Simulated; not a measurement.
## HfTe2: single-point calculation

The run: single-point calculation of HfTe2 (slab, 6 atoms in the cell). Method and program: DFT PBE+D3(BJ), scalar-relativistic, plane waves, PAW, PAW set soft_1, no spin polarisation.

The structure derives from a Materials Project entry.

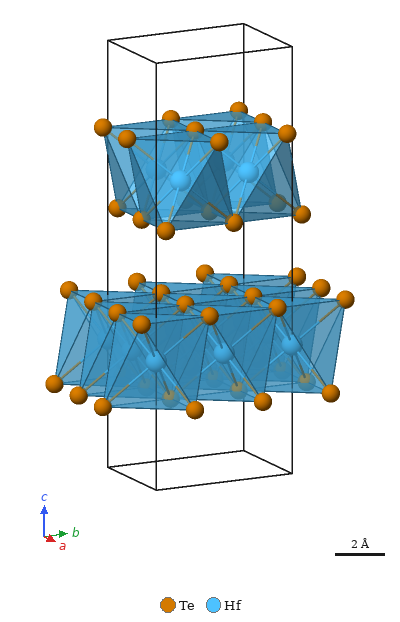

The structure (polyhedral view of the 2 × 2 repeat of the cell, with the vacuum cut short, seen slightly off an axis; polyhedra are completed across the faces of the cell). An atom can appear more than once, as a periodic image.

**The input**
```yaml
crystal:
  lattice:
    - [3.9029809583, 0.0, 0.0]
    - [-1.9514904792, 3.3800806604, 0.0]
    - [0.0, 0.0, 24.6851090912]
  atoms:
    - { symbol: Te, position: [0.6666666667, 0.3333333333, 0.1822961358] }
    - { symbol: Hf, position: [0.0, 0.0, 0.2550637816] }
    - { symbol: Te, position: [0.3333333333, 0.6666666667, 0.3278314273] }
    - { symbol: Te, position: [0.7777777778, 0.2222222222, 0.4655662855] }
    - { symbol: Hf, position: [1.4444444444, 0.5555555556, 0.5383339312] }
    - { symbol: Te, position: [1.1111111111, -0.1111111111, 0.6111015769] }
basis:
  ecutwfc: 420
kpoints:
  mp_grid: { grid: [9, 9, 1] }
hamiltonian:
  xc: pbe
  pseudopotentials: { kind: paw, paw: { folder: soft_1 } }
  dispersion: d3bj
scf:
  occupations: { method: gaussian, width: 0.1 }
output:
  forces: true
  eigenvalues: true
  write_density: true
  write_potential: true
  elf: true
  volumetric_format: npy
efield:
  axis: 3
  dipole_correction: true
  ramp_width: 0.04
```

Hardware: 2 threads of Arm Neoverse N1, 98 GiB of memory available, shared host.

Launch command:
```bash
dft run input.yaml --threads 2 --pin off --max-ram 6144MiB --backend cpu --events-out ev --progress --plain --runs-dir out
```

**Log**
```
Engine: dft, aarch64-unknown-linux-gnu
Pseudopotentials: kind: paw
Pseudopotential: Te, paw, valence charge 16, recommended cutoff 420 eV (normal), [file]
Pseudopotential: Hf, paw, valence charge 26, recommended cutoff 420 eV (normal), [file]
Functional definition: PBE
  parameter kappa = 0.804
  parameter beta = 0.06672455060314922
  exchange = pbe_x(kappa = kappa, mu = beta*pi^2/3)
  correlation = pbe_c(beta = beta)
Crystal: 6 atoms, lattice volume = 325.656 Å³
Basis set: ecut = 420 eV, 6455 PW (Γ), exchange–correlation on 54×54×360 points (8 copies of the dense FFT grid, shifted against one another)
Bands: 70, of which v1, the nominal top of the filled ones, is band 58 counted from 1 (57 counted from 0)
Symmetry: 2 space group operations
Space group: Cm (ITA 8), of the structure as read, at distance tolerance 6.9e-5 Å
k-points: 25 of 81 (time reversal used)
Non-local potential: Te, projectors of the file, l = 0: 2, l = 1: 2, l = 2: 2, l = 3: 1
Non-local potential: Hf, projectors of the file, l = 0: 3, l = 1: 2, l = 2: 2, l = 3: 3
PAW form: soft (Blöchl's): semilocal exchange-correlation on the pseudo side does not see the compensation charge
PAW one-centre angular grid: Te, 590 points (default); XC on 64 Gauss nodes
PAW one-centre angular grid: Hf, 590 points (default); XC on 64 Gauss nodes
Initial density: superposition of atomic densities (neutral atoms: chi_scale 0, normalization atom)
Initial wavefunctions: pseudopotential atomic-orbital guess
Functional: x = pbe(κ = 0.804, μ = 0.2195149727645171), c = pbe(β = 0.06672455060314922)
iter 1 solved again at ethr=1.79e-3 eV; its pass at ethr=3.10e-3 eV (dr2=2.08e0 eV) is discarded
SCF iter   1: F=—  HF=-59372.145995 eV  |F-HF|=—  |Δ(HF+E_count)|=         —  Δρ=2.13e-2  dr2=2.07e0  ethr=1.79e-3  p=-0.000 e·Å  D=-2.92e-8 V/Å  ΔV_dip=0.00 eV  dr2_dipole=2.08e-5  V_vac-E_F(+/−)=5.57/5.57 eV  ⟨swp⟩=1.2  Hψ=9007  notcnv=0
efield: sawtooth ramp at fractional position 0.8767 (placed from the atoms, in the widest stretch of the axis that holds none; the zero of the levels goes with the place), width 0.0400; the density the first Hamiltonian is built on has a dipole p = -0.000 e·Å; the dipole correction subtracts the counter field D = -2.92e-8 V/Å, which shifts the + side's vacuum level by +0.00 eV against the − side's; the planar-averaged density in the ramp window peaks in size at 2.5e-6 e/Å³
preconditioner: auto → LDOS  [metal: Δε(μ)=0.023 eV  Ē_g=11.163 eV  σ=0.100 eV  W_gap=0.13  n_scr=84 (ndim 8)  ℏωp=15.9 eV  f_vac=0.438  D(μ)=1.40/eV (n_scr^D=6)  β→1.0]
SCF iter   2: F=—  HF=-59372.103814 eV  |F-HF|=—  |Δ(HF+E_count)|=   4.22e-2  Δρ=1.48e-2  dr2=1.18e0  ethr=1.78e-3  p=0.001 e·Å  D=3.13e-4 V/Å  ΔV_dip=-0.01 eV  dr2_dipole=2.64e-4  V_vac-E_F(+/−)=4.15/4.15 eV  ⟨swp⟩=4.0  Hψ=5131  notcnv=0  defer=72
SCF iter   3: F=—  HF=-59371.715455 eV  |F-HF|=—  |Δ(HF+E_count)|=   3.88e-1  Δρ=4.62e-3  dr2=9.07e-2  ethr=1.02e-3  p=0.001 e·Å  D=3.96e-4 V/Å  ΔV_dip=-0.01 eV  dr2_dipole=2.52e-8  V_vac-E_F(+/−)=4.86/4.87 eV  ⟨swp⟩=3.2  Hψ=3582  notcnv=0  defer=115
SCF iter   4: F=—  HF=-59371.675050 eV  |F-HF|=—  |Δ(HF+E_count)|=   4.04e-2  Δρ=1.58e-3  dr2=1.06e-2  ethr=7.82e-5  p=0.001 e·Å  D=3.62e-4 V/Å  ΔV_dip=-0.01 eV  dr2_dipole=2.23e-7  V_vac-E_F(+/−)=4.81/4.82 eV  ⟨swp⟩=2.0  Hψ=3308  notcnv=0  defer=135
SCF iter   5: F=—  HF=-59371.672303 eV  |F-HF|=—  |Δ(HF+E_count)|=   2.75e-3  Δρ=4.43e-4  dr2=7.17e-4  ethr=9.17e-6  p=0.001 e·Å  D=3.14e-4 V/Å  ΔV_dip=-0.01 eV  dr2_dipole=2.78e-8  V_vac-E_F(+/−)=4.75/4.75 eV  ⟨swp⟩=2.2  Hψ=2924  notcnv=0  defer=135
SCF iter   6: F=—  HF=-59371.672499 eV  |F-HF|=—  |Δ(HF+E_count)|=   1.96e-4  Δρ=1.34e-4  dr2=3.84e-5  ethr=6.18e-7  p=0.001 e·Å  D=3.38e-4 V/Å  ΔV_dip=-0.01 eV  dr2_dipole=7.28e-9  V_vac-E_F(+/−)=4.75/4.76 eV  ⟨swp⟩=2.2  Hψ=2230  notcnv=0  defer=135
SCF iter   7: F=—  HF=-59371.672567 eV  |F-HF|=—  |Δ(HF+E_count)|=   6.71e-5  Δρ=3.82e-5  dr2=3.03e-6  ethr=3.31e-8  p=0.001 e·Å  D=3.19e-4 V/Å  ΔV_dip=-0.01 eV  dr2_dipole=1.76e-8  V_vac-E_F(+/−)=4.75/4.76 eV  ⟨swp⟩=2.0  Hψ=2808  notcnv=0  defer=135
SCF iter   8: F=—  HF=-59371.672571 eV  |F-HF|=—  |Δ(HF+E_count)|=   4.88e-6  Δρ=5.46e-6  dr2=1.26e-7  ethr=2.61e-9  p=0.001 e·Å  D=3.32e-4 V/Å  ΔV_dip=-0.01 eV  dr2_dipole=1.31e-9  V_vac-E_F(+/−)=4.75/4.76 eV  ⟨swp⟩=2.0  Hψ=2400  notcnv=0  defer=135
SCF iter   9: F=-59371.672571 eV  HF=-59371.672571 eV  |F-HF|=1.73e-8  |Δ(HF+E_count)|=   7.26e-8  Δρ=1.87e-6  dr2=1.24e-8  ethr=8.62e-11  p=0.001 e·Å  D=3.23e-4 V/Å  ΔV_dip=-0.01 eV  dr2_dipole=1.04e-9  V_vac-E_F(+/−)=4.75/4.76 eV  ⟨swp⟩=18.8  Hψ=15692  notcnv=0
SCF 1 converged in 9 iterations: F = -59371.672571 eV  dr2 = 1.24e-8
  greatest PAW one-centre occupation: 0.998 electrons in one spin orbital (limit 2), on the Hf atom at site 1 (counted from 0), in its partial waves of l = 0
```

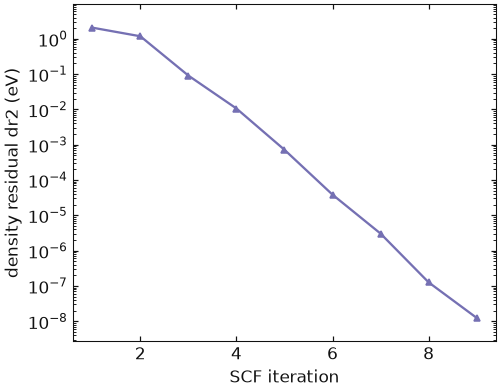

Convergence of the self-consistent field: density residual dr2 against the SCF iteration. The residual falls at every step.

```
WARN: The input density's exchange-correlation potential varies sharply where the density is thin. Do not read a vacuum level from v_tot or v_xc, or from such a field of the output density. On a cell that repeats whose density bears no net charge and no dipole along the vacuum's axis use v_es (v_loc + v_h of the components); under efield.dipole_correction with no amplitude use v_es + v_field, which holds any external_charges[].barrier, or the levels of the report's work_function block, which leave it out; under a non-zero efield.amplitude the vacuum is tilted and has no level; on a cell that repeats and bears such a dipole with no correction it is tilted too, and efield.dipole_correction with no amplitude gives each side of its ramp a level where efield: is served; in a cell that repeats whose density bears a net charge (total_charge, or a fill off its count) it is curved and has none; of a slab under crystal.periodic whose density bears no net charge use v_es, which has a level on each side, short of where the two are joined; of another it falls or rises all the way out and has none; of a slab beside external_charges read slab_vacuum_level instead, which it has where they leave it neutral. The grid or the basis barely resolves most such structure, and the values can differ between equally converged runs; as a rule a tighter scf.convergence.dr2_threshold does not remove it. Where the density itself ripples (under the LDA too) a higher basis.ecutwfc lessens it. The files hold the spikes' plane waves up to the density's cutoff. Files: v_tot and the like, and their columns of v_z.tsv (output.write_potential); v_xc and the like, and their columns of v_comp_z.tsv (output.write_potential_components); where files of the output density stand in their place, no point of their own thin density is over the threshold below, and this is of outcome.potential() and, of a run that writes arrays (npy), the arrays of these names. Measured: with its Gaussian average of σ = 0.25 Å subtracted twice, the exchange-correlation potential is over 0.1 eV at 15 of the grid points where the equally averaged density (valence and model cores) is under 1e-3 e/Å³, and 0.108 eV at the most among them, at an averaged density of 6.7e-8 e/Å³. See output.write_potential in the manual, Limitations
SCF converged after 9 iterations
Free energy (F): -59371.672571 eV
Harris-Foulkes:  -59371.672571 eV  (|F-HF|=1.73e-8)
Internal energy: -59371.658291 eV  (E = F + TS)
E sigma→0 (E₀):  -59371.665431 eV
Entropy (-TS):   -0.014280 eV (-2.380 meV/atom)
Fermi energy:    3.876658 eV
Dipole field:    D = 0.000357 V/Å  (p = 0.000643 e·Å, saw-weighted, corrected)
Work function:   Φ+ = 4.7509 eV   Φ− = 4.7597 eV
Levels:          The Fermi level and band energies are counted from a zero that moves with the ramp; work functions are not
--- Per-component energies (eV) ---
  E_band       = -2136.695625
  E_kinetic    = 1500.438022
  E_local      = -108247.634955  (includes V_loc(G=0)·N_el)
  E_nonlocal   = 386.179899
  E_hartree    = 53423.312498
  E_xc         = -1019.948266
  E_vxc        = -913.641638  (∫ρ·V_xc dr)
  E_paw        = -34083.846578  (= ΣΔE_a)
  E_vpaw       = -1708.676832  (= ΣTr[D̂ρ^β])
  E_aug_tail   = 0.000519  (compensation charges beyond the density's cutoff)
  E_efield     = 0.000000  (sawtooth field / dipole correction)
  E_vefield    = 0.000000  (∫n·V_field dr)
  E_ewald      = 28672.017350
  E_disp       = -2.176781  (pairwise vdW)
  E_smearing   = -0.014280  (= −TS)
  E_closure    = 0.000000  (closes the sum)
  Σ components = -59371.672571   (vs F -59371.672571, Δ=0.00e0)
--- Forces (eV/Å), atoms counted from 1 ---
  atom   1  Te     0.00235401    -0.00135909     0.01414351
  atom   2  Hf    -0.00374388     0.00216153     0.06577056
  atom   3  Te     0.01524118    -0.00879950    -0.00525748
  atom   4  Te    -0.00678048     0.00391471    -0.00948399
  atom   5  Hf    -0.00571084     0.00329715    -0.03859353
  atom   6  Te    -0.00135840     0.00078427    -0.02658723
  max |Σ_I F_I| component: 8.16e-6 eV/Å
--- Band table (eV; the first three rows and the last of 25) ---
  k-point 0: bands = ["-58.9327", "-58.9316", "-32.4919", "-32.4916", "-32.4911", "-32.4897", "-32.4743", "-32.4734", "-32.4728", "-32.4716", "-32.4663", "-32.4640", "-32.4429", "-32.4429", "-32.4385", "-32.4385", "-32.4211", "-32.4209", "-32.4164", "-32.4161", "-32.4095", "-32.4045", "-27.5197", "-27.5170", "-27.5133", "-27.5127", "-27.5117", "-27.5110", "-8.9011", "-8.9002", "-8.8757", "-8.8756", "-8.8750", "-8.8740", "-8.8611", "-8.8608", "-8.8598", "-8.8595", "-8.8566", "-8.8555", "-8.8551", "-8.8542", "-8.2216", "-8.0783", "-7.2471", "-7.0444", "-1.0505", "-0.4257", "1.8942", "1.9636", "1.9854", "1.9962", "2.0134", "2.9890", "4.3039", "4.3801", "4.4166", "4.4806", "4.7585", "4.9146", "4.9179", "4.9187", "4.9231", "5.1287", "7.8352", "7.9580", "8.0710", "8.0995", "8.1296", "8.2377"]
  k-point 1: bands = ["-58.9325", "-58.9314", "-32.4919", "-32.4913", "-32.4910", "-32.4892", "-32.4744", "-32.4733", "-32.4728", "-32.4717", "-32.4659", "-32.4637", "-32.4430", "-32.4423", "-32.4385", "-32.4379", "-32.4213", "-32.4209", "-32.4166", "-32.4161", "-32.4092", "-32.4041", "-27.5220", "-27.5219", "-27.5166", "-27.5149", "-27.5146", "-27.5136", "-8.8992", "-8.8984", "-8.8769", "-8.8762", "-8.8740", "-8.8724", "-8.8625", "-8.8613", "-8.8605", "-8.8592", "-8.8583", "-8.8569", "-8.8561", "-8.8547", "-8.0861", "-7.9438", "-7.1906", "-6.9994", "-0.8894", "-0.2843", "1.2626", "1.5519", "2.0165", "2.0298", "2.4703", "3.0138", "3.2214", "3.2397", "3.8028", "3.8384", "4.7228", "4.8431", "5.3804", "5.4824", "5.4931", "5.7197", "7.3945", "7.4924", "7.9455", "8.0224", "8.2061", "8.4219"]
  k-point 2: bands = ["-58.9319", "-58.9308", "-32.4920", "-32.4914", "-32.4899", "-32.4881", "-32.4747", "-32.4732", "-32.4728", "-32.4719", "-32.4649", "-32.4628", "-32.4431", "-32.4408", "-32.4387", "-32.4363", "-32.4218", "-32.4209", "-32.4171", "-32.4161", "-32.4083", "-32.4032", "-27.5470", "-27.5467", "-27.5203", "-27.5201", "-27.5092", "-27.5065", "-8.8952", "-8.8944", "-8.8801", "-8.8794", "-8.8714", "-8.8699", "-8.8646", "-8.8633", "-8.8612", "-8.8600", "-8.8597", "-8.8586", "-8.8555", "-8.8542", "-7.7148", "-7.5772", "-7.0356", "-6.8792", "-0.4604", "0.0226", "0.6375", "0.9115", "1.5508", "1.5771", "2.0332", "2.0605", "2.6519", "2.9891", "3.2314", "3.2785", "4.3789", "4.4398", "5.7592", "5.9915", "6.0203", "6.1308", "7.1519", "7.4892", "7.8835", "7.9873", "8.7959", "8.9401"]
  k-point 24: bands = ["-58.9308", "-58.9297", "-32.4925", "-32.4904", "-32.4887", "-32.4874", "-32.4751", "-32.4745", "-32.4726", "-32.4701", "-32.4631", "-32.4607", "-32.4433", "-32.4388", "-32.4381", "-32.4336", "-32.4228", "-32.4208", "-32.4180", "-32.4162", "-32.4065", "-32.4014", "-27.5950", "-27.5945", "-27.5292", "-27.5286", "-27.4954", "-27.4927", "-8.8892", "-8.8883", "-8.8860", "-8.8854", "-8.8759", "-8.8746", "-8.8644", "-8.8629", "-8.8598", "-8.8584", "-8.8561", "-8.8547", "-8.8527", "-8.8516", "-6.9416", "-6.7865", "-6.6104", "-6.4954", "-1.1340", "-1.0018", "0.0044", "0.2556", "0.8748", "1.4139", "1.7355", "1.8013", "1.8313", "2.3948", "2.8782", "3.0375", "3.8163", "3.9409", "6.4991", "6.5095", "6.6205", "6.6893", "7.0239", "7.6749", "8.0704", "8.1882", "8.4380", "8.6677"]
```

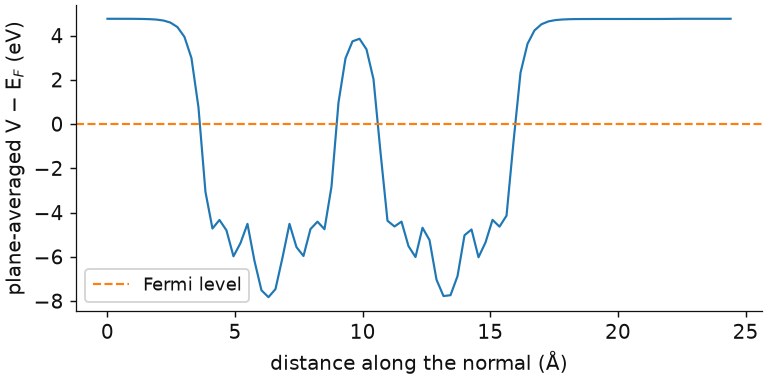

Plane average of the electrostatic potential energy of an electron across the cell, from the Fermi level. The vacuum level lies 4.75 eV above the Fermi level.

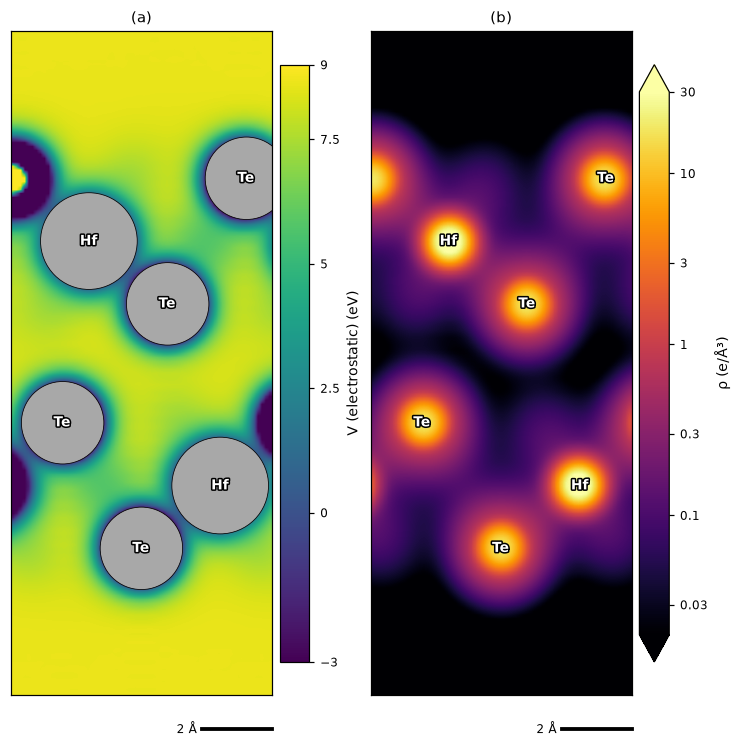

(a) electrostatic potential (local pseudopotential plus Hartree) felt by an electron; (b) valence charge density (pseudo) on the (110) plane of the calculation cell, a cut from vacuum to vacuum. Grey discs, where drawn, cover atomic cores. Atoms in the plane: Te and Hf. Hf–Te (2.88 Å): ρ is about 0.36 e/Å³ halfway. The density dies away to nearly zero in the vacuum. Core electrons are frozen (PAW), so the fields are smoothed inside the atomic spheres.

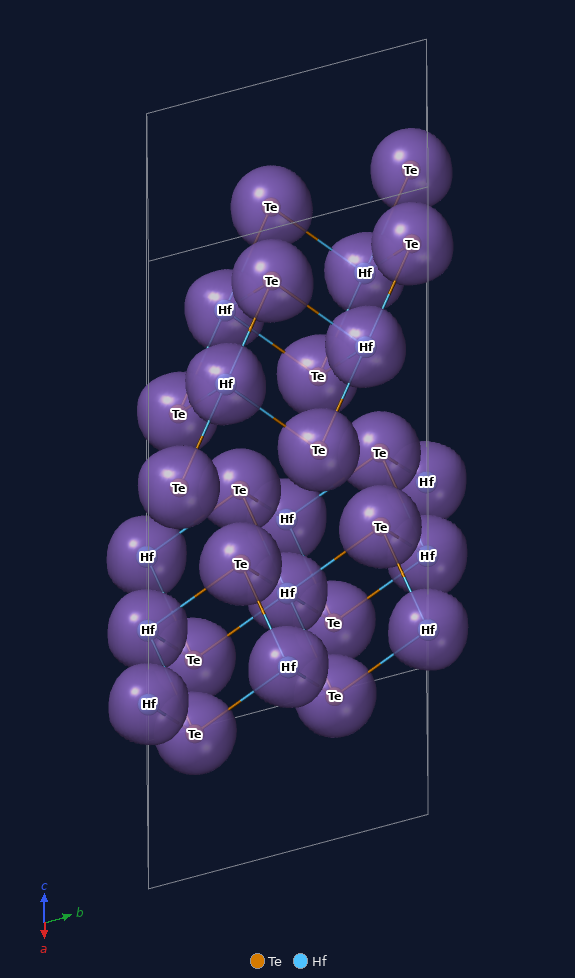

Isosurface of the valence charge density (pseudo) at 0.6 e/Å³ (purple), seen at an oblique angle. Sticks mark near contacts. At this value the density breaks into separate islands; it holds about 75 % of the electrons treated as valence (semicore included). It is pinched off along the Hf–Te (2.88 Å) contacts. On the grid the lowest density along these lines, outside the cores, is 0.34 e/Å³ (Hf–Te, 2.88 Å).

**Results in brief**

- outcome: converged
- electrons treated: 116
- free energy: −59371.6726 eV
- work function, top face: 4.75 eV
- work function, bottom face: 4.76 eV
- Fermi energy: 3.877 eV
- gap on the k-point mesh: none (metallic)
- work function (upper face): 4.75 eV
- largest force (length of the vector): 0.066 eV/Å
- wall time: 75 s (CPU time 2.5 min)
- peak memory: 0.81 GiB

Warnings of the run: the exchange-correlation potential is rough where the density is thin. Spin–orbit coupling is left out, which matters for Hf.
